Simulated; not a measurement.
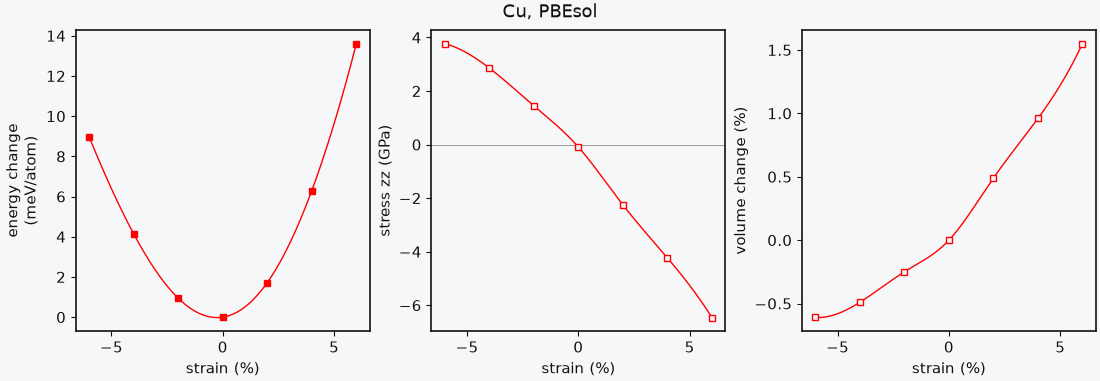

The picture above shows the energy change, stress zz and volume change against strain for Cu, space group Fm-3m (No. 225).

The given structure:
```xyz
2
Lattice="1.7817 1.7817 0.0000 -1.7817 1.7817 0.0000 0.0000 0.0000 3.5634" Properties=species:S:1:pos:R:3 pbc="T T T"
Cu    0.0000    0.0000    0.0000
Cu    0.0000    1.7817    1.7817
```

How it was computed, with an electronic-structure code: energy, stress and cell of a relaxed crystal along a series of strains, atoms and what the cell freedom names relaxed within the symmetry; stress is positive in compression; plane waves with PAW datasets, Γ-centred k mesh; energies extrapolated to zero smearing. Level: PBEsol, no spin polarisation.

wave cutoff 420 eV; k mesh 20×20×14; occupations Gaussian; smearing width 0.1 eV; strain kind uniaxial along c; cell freedom lengths a and b free, angles held.

> Does the undistorted structure sit at the bottom of the curve?

Yes: the energy rises on both sides of the starting structure, which is therefore a minimum along this path.

> What does the stress zz do across the range?

It falls from 3.77 GPa at strain −6 % to −6.46 GPa at 6 %, and changes sign near 0 %.

> Read off the course of the volume change.

It rises from −0.61 % at strain −6 % to 1.55 % at 6 %.

> Is there a gap?

No, the levels on the k mesh show a metal at every point.

Caveats: given cell holds a small stress on this mesh.

Wall time of the runs with 2 atoms in the input: PBEsol single point, 13 s; PBEsol cell relaxation (6 runs), 63 s to 1.8 min each. They ran on one thread of Arm Neoverse V1. Launch command: `dft run input.yaml --threads 1 --pin off --max-ram 2560MiB --backend cpu --events-out ev --progress --plain --runs-dir out`. Each time covers all that its run computed. The hosts were shared, so the times are rough. The program was a development build.
